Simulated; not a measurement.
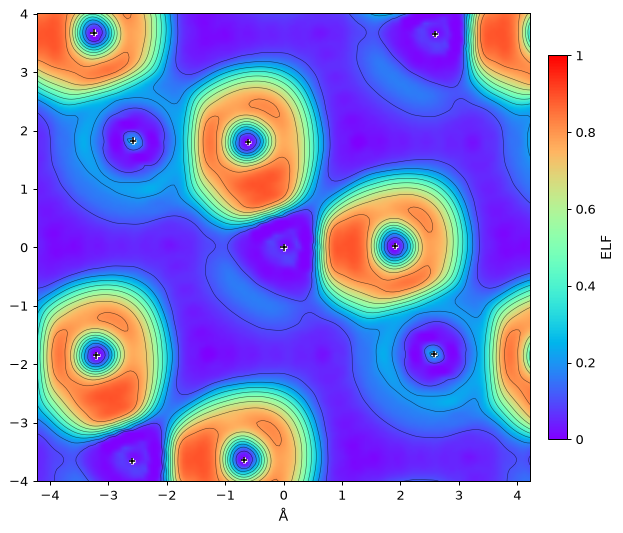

The electron localisation function on a plane through atoms (crosses mark nuclei in the plane).

The calculation used DFT PBE, scalar-relativistic, plane waves, PAW.

Candidates:
A. LiTaO3, a = 7.58 Å, b = 7.58 Å, c = 7.58 Å, α = 86.44°, β = 86.44°, γ = 86.44°. Space group R3c; a cell that goes back to a database of computed crystals (as listed there, or changed since), not necessarily the ambient phase.
B. AlGaN2, a = 7.75 Å, b = 7.75 Å, c = 7.75 Å, α = 109.37°, β = 109.37°, γ = 109.68°. Space group P-4m2; a cell that goes back to a database of computed crystals (as listed there, or changed since), not necessarily the ambient phase.
C. Al8Ga7CuN16 (cell charge +1, with a compensating background) (cell with a defect), a = 7.75 Å, b = 7.75 Å, c = 7.75 Å, α = 109.37°, β = 109.37°, γ = 109.68°. Spin-polarised.

> Which candidate gave the map?

Candidate B: AlGaN2 on the (100) plane of the calculation cell, which holds Al, Ga and N. Al–N (1.91 Å): the ELF peaks at about 0.90 between the atoms, as expected for a shared but strongly polarised pair. Ga–N (1.97 Å): the ELF peaks at about 0.85 in the valence shell of N, 0.7 Å from its nucleus, and is about 0.45 at the midpoint.

Wall time of the runs: PBE single point (2 runs, 32 to 40 atoms), 4.3 to 12 s each; PBE relaxation (32 atoms), 22 s. They ran on 4 threads of various Arm Neoverse and Intel Xeon processors. Each time covers all that its run computed. The hosts were shared with other jobs. The program was a development build.
